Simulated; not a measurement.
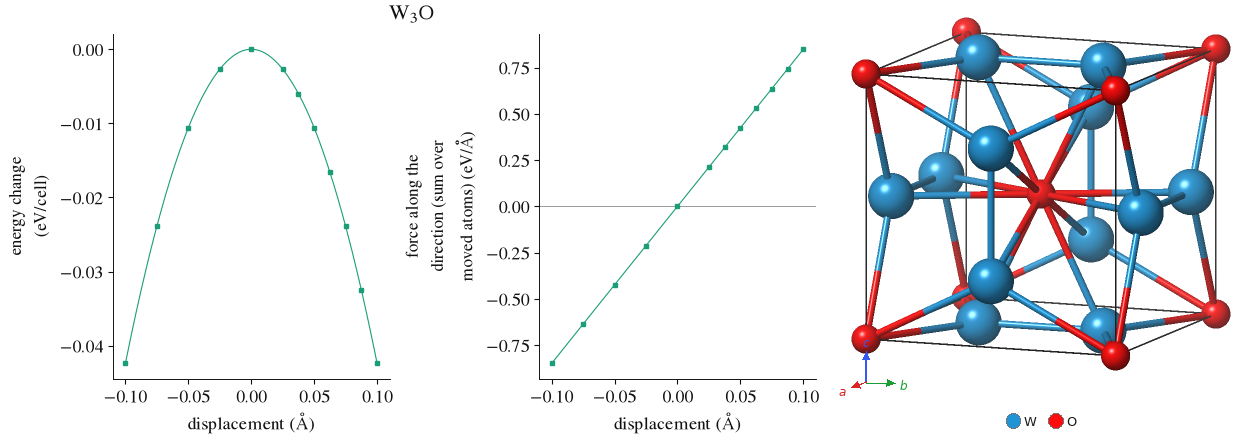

The plot gives the computed energy change and force along the direction (sum over moved atoms) against displacement for W₃O, space group Pm-3n (No. 223). The cell is drawn beside the plot.

Starting cell:
```xyz
8
Lattice="4.8845 0.0000 0.0000 0.0000 4.8845 0.0000 0.0000 0.0000 4.8845" Properties=species:S:1:pos:R:3 pbc="T T T"
W     2.4423    3.6634    0.0000
W     0.0000    2.4423    3.6634
W     1.2211    0.0000    2.4423
W     2.4423    1.2211    0.0000
W     0.0000    2.4423    1.2211
W     3.6634    0.0000    2.4423
O     2.4423    2.4423    2.4423
O     0.0000    0.0000    0.0000
```

Method: all atoms of one element of a crystal moved along a line, all else fixed, by plane-wave density functional theory with PAW datasets, free energies less that of the undisturbed cell; scalar-relativistic. Level: PBE, no spin polarisation.

- wave cutoff: 420 eV
- k mesh: 8×8×8
- occupations: Gaussian
- smearing width: 0.15 eV
- k shift: (0, 0, 0) (mesh steps)
- start: relaxed
- moved element: W
- direction: (0, 1, 0) (Cartesian unit vector)

The points at displacement −0.075, −0.025, 0.05 and 0.1 follow from computed ones by symmetry.

Is the starting structure at a minimum along this coordinate?

Answer. No: the energy falls on both sides, so the starting structure is a maximum along this path and is unstable to this distortion.

At which displacement is the energy change least?

Answer. The lowest computed point is at displacement −0.1000 Å (−0.0424 eV/cell), at the edge of the range, so the minimum may lie beyond it; the curve passes over a maximum at 0.0000 Å (0.0000 eV/cell).

Read off the course of the force along the direction (sum over moved atoms).

Answer. It rises from −0.85 eV/Å at displacement −0.1000 Å to 0.85 eV/Å at 0.1000 Å, and changes sign near 0.000 Å.

What does the calculation give for the harmonic force constant k (E = k x²/2 near the start)?

Answer. −8.49 eV/Å².

Caveats: no spin polarisation, a magnetic state may lie lower.

Timing: 8 of the runs behind this (PBE single point; inputs of 8 atoms) needed 20 to 75 s of wall time each (median 61 s), on 2 threads of AMD EPYC (Zen 3). Launch command: `dft run input.yaml --threads 2 --pin off --max-ram 5120MiB --backend cpu --events-out ev --progress --plain --runs-dir out`. The hosts were shared, so the times are rough. The program was a development build.
